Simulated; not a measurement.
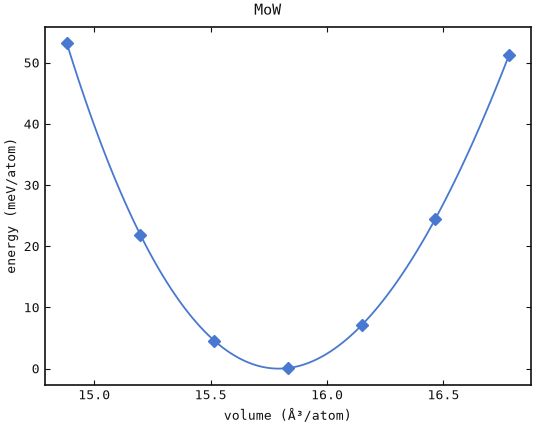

Plotted: energy against volume for MoW, space group Cmmm (No. 65).

Starting cell:
```yaml
crystal:
  lattice:
    - [1.57928, -2.23430, 0.00000]
    - [1.57928, 2.23430, 0.00000]
    - [0.00000, 0.00000, 4.48659]
  atoms:
    - { symbol: W, position: [0.50000, 0.50000, 0.50000] }
    - { symbol: Mo, position: [0.00000, 0.00000, 0.00000] }
```

Method: plane-wave DFT, no spin polarisation; energies at scaled volumes of the given cell, shape and fractions fixed, counted from the fit's minimum, third-order Birch-Murnaghan fit. Level: r2SCAN.

k mesh 10×10×6; occupations Fermi–Dirac; smearing width 0.05 eV; potentials built-in PAW; wave cutoff 500 eV; density cutoff 2000 eV.

This calculation gives: equilibrium volume 15.79 Å³/atom and bulk modulus 294 GPa.

Now the level changes from r2SCAN to LDA. The second calculation uses wave cutoff 420.0 eV. How do these quantities change?

The equilibrium volume falls from 15.79 to 15.25 Å³/atom (−3.4 %) and the bulk modulus rises from 294 to 312 GPa (+6.1 %).

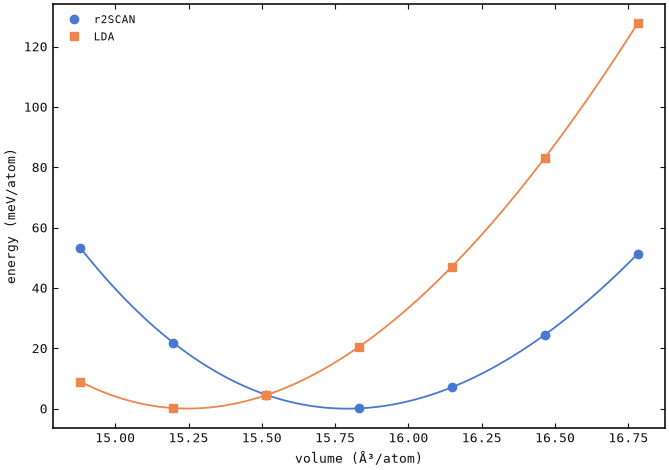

The two results together.

For both, limits of the calculation: the atomic fractions, and in a volume scan the shape, are frozen while scaling, which makes layered, chain and framework solids too stiff.

V0 and the bulk modulus come from third-order Birch–Murnaghan fits.

Wall-clock times with 2 atoms in the input: r2SCAN single point (7 runs), 3.2 to 5.4 s each on 2 threads; LDA single point (7 runs), 3 to 4.7 s each on one thread; r2SCAN equation of state, 28 s on 2 threads; LDA equation of state, 28 s on one thread. They ran on AMD EPYC 7R43 (Zen 3) or Intel Xeon at 2.3 GHz. The times give a sense of scale, and aren't a controlled comparison. The hosts were shared, and the program was a development build.
